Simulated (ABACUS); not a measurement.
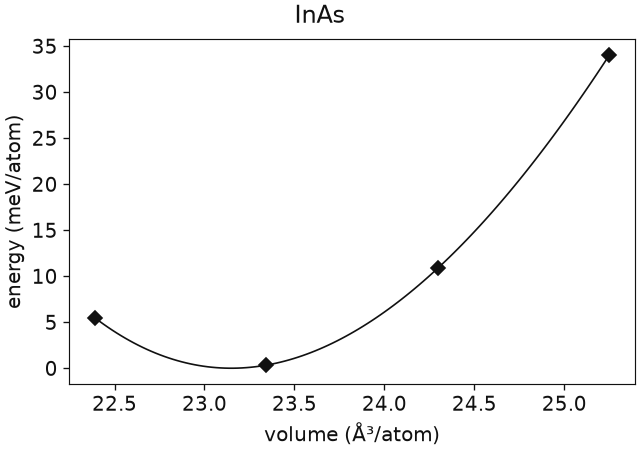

The plot gives the computed energy against volume for InAs, space group Fm-3m (No. 225).

Structure:
```xyz
2
Lattice="0.0000 2.8773 2.8773 2.8773 0.0000 2.8773 2.8773 2.8773 0.0000" Properties=species:S:1:pos:R:3 pbc="T T T"
In    2.8773    2.8773    2.8773
As    0.0000    0.0000    0.0000
```

Method: DFT in plane waves or numerical atomic orbitals with pseudopotentials, no spin polarisation; energies at scaled volumes of the given cell, shape and fractions fixed, counted from the fit's minimum, third-order Birch-Murnaghan fit (ABACUS 3.10.1). Level: revTPSS.

k mesh 5×5×5; occupations Fermi–Dirac; smearing width 0.05 eV; potentials SG15 ONCV 1.2 PBE; wave cutoff 1320 eV; density cutoff 5279 eV; program settings basis pw.

> How stiff is the solid, and where is its volume at rest?

A third-order Birch–Murnaghan fit gives V0 = 23.15 Å³/atom, B0 = 66.6 GPa and B′ = 4.3.

The computed values:

```tsv
volume (Å³/atom)	energy (meV/atom)
22.39	5.47
23.34	0.34
24.30	10.87
25.25	34.02
```

Cost: 5 timed runs behind this (revTPSS equation of state; inputs of 2 atoms) took 12 to 53 s of wall time each (median 14 s), on 4 MPI ranks of Intel Xeon Platinum 8488C (Sapphire Rapids). Launch command: `OMP_NUM_THREADS=1 mpirun -np 4 abacus > log`. The hosts were shared, so the times are rough.
